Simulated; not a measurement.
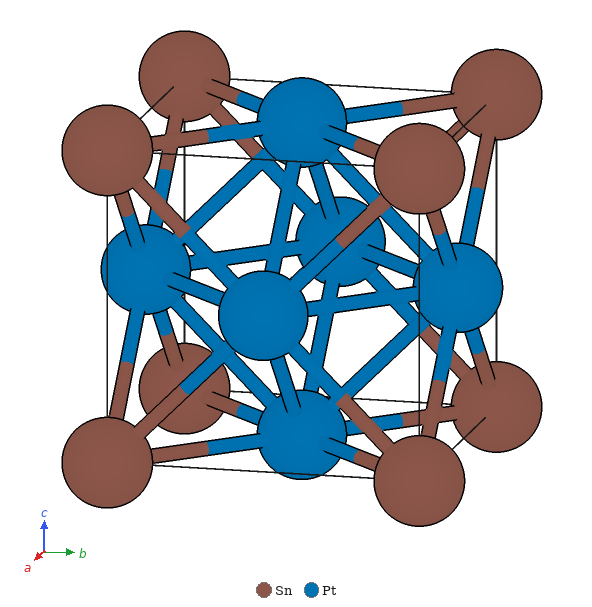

Crystal structure, ball-and-stick style, seen slightly off an axis. The lines enclose the conventional unit cell; boundary atoms appear with their images.

SnPt3, Cu₃Au (L1₂) type, space group Pm-3m (No. 221), a = 4.061 Å, b = 4.061 Å, c = 4.061 Å, α = 90.00°, β = 90.00°, γ = 90.00°. Starting structure: a structure as deposited in the Crystallography Open Database. The cell was then set to another volume. It was the input of a calculation with the program.

This one geometry was computed with an electronic-structure code (DFT, plane waves, PAW) at five levels of theory: PBE, r2SCAN, LDA, PBEsol and PBE with spin-orbit coupling.

> Which level gives the highest pressure at this volume, and what does that say about its equilibrium volume?

Highest: PBE (0.0 GPa) and PBE with spin-orbit coupling (-0.2 GPa), which points to the largest equilibrium volume. Lowest, with the smallest volume: LDA (-12.6 GPa). Levels within 0.5 GPa of each other can't be told apart.

> How does the band gap change with the level of theory?

All levels give a metal.

> Collect the results in a table.

| level | cutoff (eV) | k-mesh of the run's cell | gap (eV) | pressure (GPa) |
| --- | --- | --- | --- | --- |
| PBE | 420 | 8×8×8 | metal | 0.0 |
| r2SCAN | 500 | 8×8×8 | metal | -5.5 |
| LDA | 420 | 8×8×8 | metal | -12.6 |
| PBEsol | 420 | 8×8×8 | metal | -8.4 |
| PBE with spin-orbit coupling | 420 | 8×8×8 | metal | -0.2 |

Gaps are taken on the k-mesh, the band path or extra points of each run.

Wall-clock times with 4 atoms in the input: PBE single point, 0.67 s; PBEsol single point, 0.91 s; LDA single point, 0.93 s; r2SCAN single point, 1.9 s; PBE single point with spin-orbit coupling, 6.6 s. They ran on 4 threads of AMD EPYC 9R45 (Zen 5). Launch command: `dft run input.yaml --threads 4 --pin off --max-ram 7168MiB --backend cpu --events-out ev --progress --plain --runs-dir out`. This isn't a like-for-like benchmark. The hosts were shared, and the program was a development build.
